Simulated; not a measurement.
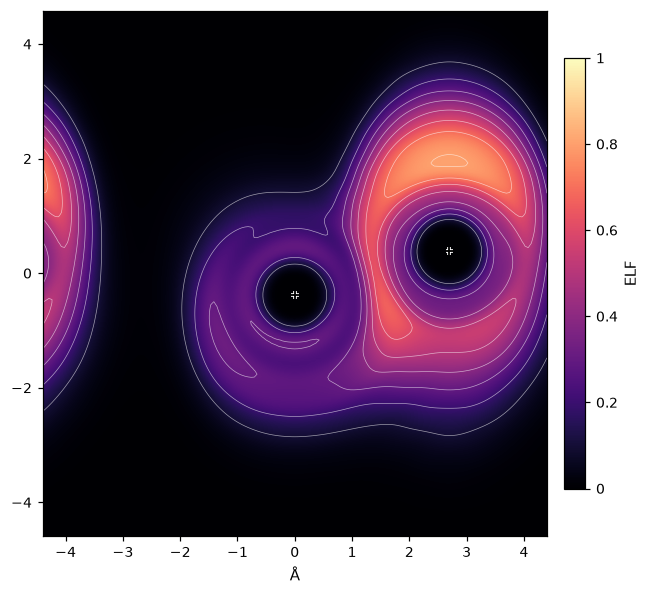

The ELF on a plane through atoms (crosses mark nuclei in the plane).

Theory: DFT PBE, scalar-relativistic, plane waves, PAW.

Candidates:
A. InSb (slab), a = 4.68 Å, b = 4.68 Å, c = 24.96 Å, α = 90.00°, β = 90.00°, γ = 120.00°. 
B. InP, a = 5.96 Å, b = 5.96 Å, c = 5.96 Å, α = 90.00°, β = 90.00°, γ = 90.00°. Space group F-43m.

Which system is this?

Answer. Candidate A: InSb on the (110) plane of the calculation cell, a cut from vacuum to vacuum, which holds In and Sb. In–Sb (2.81 Å): the ELF is about 0.60 at the midpoint.

Of two timed runs behind this (PBE cell relaxation), the shorter needed 4.6 s of wall time and the longer 5.6 s, on 2 to 4 threads of Arm Neoverse V1 or Arm Neoverse V2. Shared hosts; development build.
